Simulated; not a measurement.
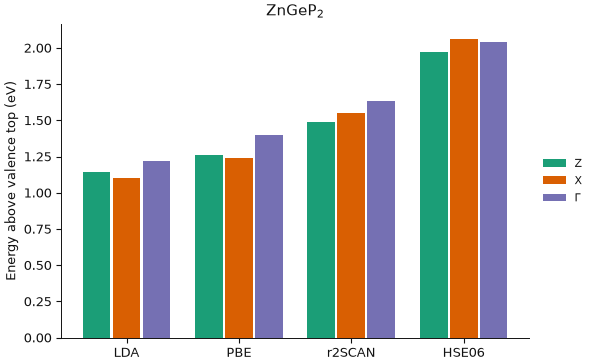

Lowest conduction level at each named k point, counted from the valence-band top at Γ, by several methods on one cell of chalcopyrite-type ZnGeP2, space group I-42d, 8 atoms in the primitive cell, relaxed with r2SCAN; a = 5.447 Å, c = 10.731 Å (tetragonal axes). All runs are without spin-orbit coupling and carry no moments. In reduced coordinates of the cell that was run, Z is (0.5, 0.5, −0.5) and X is (0, 0, 0.5). In some of the methods the smallest gap lies off these points.

```
method  program  Z (eV)  X (eV)  Γ (eV)
   LDA  unnamed    1.14    1.10    1.22
   PBE  unnamed    1.26    1.24    1.40
r2SCAN  unnamed    1.49    1.55    1.63
 HSE06  unnamed    1.97    2.06    2.04
```

> Estimate the PBE0 values. It was run as: PBE0, built-in PAW set, 4×4×4 k mesh, 420 eV cutoff, fixed occupations.

PBE0 keeps the long-range exact exchange that HSE06 screens off, so it lies above HSE06, here by 0.66 eV at Z. PBE0 gives 2.63 eV at Z, 2.70 eV at X and 2.70 eV at Γ, which is +1.37 eV from PBE at Z.

> Does PBE0 shift these levels rigidly from PBE?

The shifts are +1.37 eV at Z, +1.46 eV at X and +1.30 eV at Γ, and at points that aren't plotted +1.54 eV (N), +1.46 eV (P), +1.37 eV (Σ) and +1.46 eV (Y): over the named points that both runs hold, a spread of 0.24 eV on a mean of 1.42 eV, so one shift describes them only roughly.

> How do the methods rank at Z?

From low to high: LDA 1.14, PBE 1.26, r2SCAN 1.49, HSE06 1.97, PBE0 2.63 eV.

Settings. LDA: built-in PAW set, 6×6×6 k mesh, 420 eV cutoff, fixed occupations. PBE: built-in PAW set, 6×6×6 k mesh, 420 eV cutoff, Fermi-Dirac smearing of 0.02 eV. r2SCAN: built-in PAW set, 6×6×6 k mesh, 500 eV cutoff, fixed occupations. HSE06: built-in PAW set, 4×4×4 k mesh, 420 eV cutoff, fixed occupations.

These are five of the 6 methods that were run on this cell. Spin-orbit coupling is left out, which matters for Ge. LDA, r2SCAN, HSE06 and PBE0: the PAW data sets were made with another functional. LDA, GGA and most meta-GGA functionals understate gaps. HSE06 and PBE0: the k mesh is thin for exact exchange. Over all k points computed the smallest gap is 1.21 eV in PBE, 1.43 eV in r2SCAN, 1.89 eV in HSE06 and 2.54 eV in PBE0, from the valence top at Γ to the conduction bottom at a point off the named ones. In reduced coordinates of the cell that was run, N is (0, 0.5, 0), P is (0.25, 0.25, 0.25), Σ is (−0.314, 0.314, 0.314) and Y is (−0.129, 0.129, 0.5).

Wall-clock times with 8 atoms in the input: LDA single point, 14 s on 2 threads; r2SCAN single point, 29 s on 2 threads; PBE band structure, 32 s on 2 threads; HSE06 single point, 2.9 min on one NVIDIA H100 GPU, with 2 threads; PBE0 single point, 3.5 min on one NVIDIA H100 GPU, with 2 threads. They ran on 2 threads of AMD EPYC 7R13 (Zen 3), plus one NVIDIA H100 GPU for 2 of the runs. This isn't a like-for-like benchmark. The hosts were shared with other jobs. The program was a development build.
